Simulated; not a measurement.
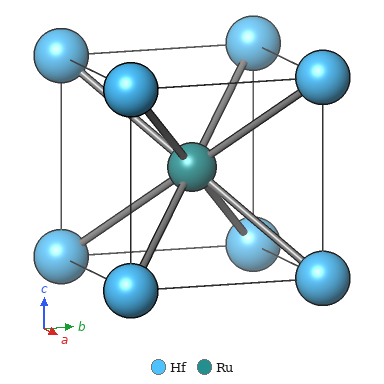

System: HfRu, space group Pm-3m (No. 221). The picture shows the conventional cell.

Structure:
```
Hf Ru
1.0
     3.22500    0.00000    0.00000
     0.00000    3.22500    0.00000
     0.00000    0.00000    3.22500
Hf Ru
1 1
Direct
  0.00000 0.00000 0.00000
  0.50000 0.50000 0.50000
```

Method: periodic Kohn-Sham DFT of a crystal at fixed atoms, scaled to the stated factor times the given cell; pressure positive in compression. Level: PBE.

- method: frozen-core PAW
- relativity: scalar
- k mesh: 11×11×11
- occupations: Fermi–Dirac
- smearing width: 0.08 eV
- wave cutoff: 420 eV
- PAW set: soft_2

V(given) is 16.77 Å³/atom.

What does the calculation give for the pressure against V/V(given)? The V/V(given) takes the values 0.941, 0.970, 1.000, 1.030, 1.060.

The pressure falls from 19.2 GPa at V/V(given) 0.941 to −6.6 GPa at 1.060, and changes sign near 1.022. The volume at zero pressure from a fit of the pressures is 17.1 Å³/atom. The bulk modulus from that fit is 196 GPa.

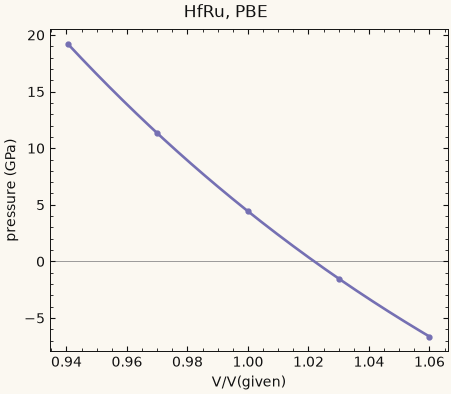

Caveats: no spin-orbit coupling on heavy atoms.

Time and hardware: 5 timed runs behind this (inputs of 2 atoms) took 5.2 to 16 s of wall time each (median 5.3 s), on one thread (processor not recorded). The program was a development build.
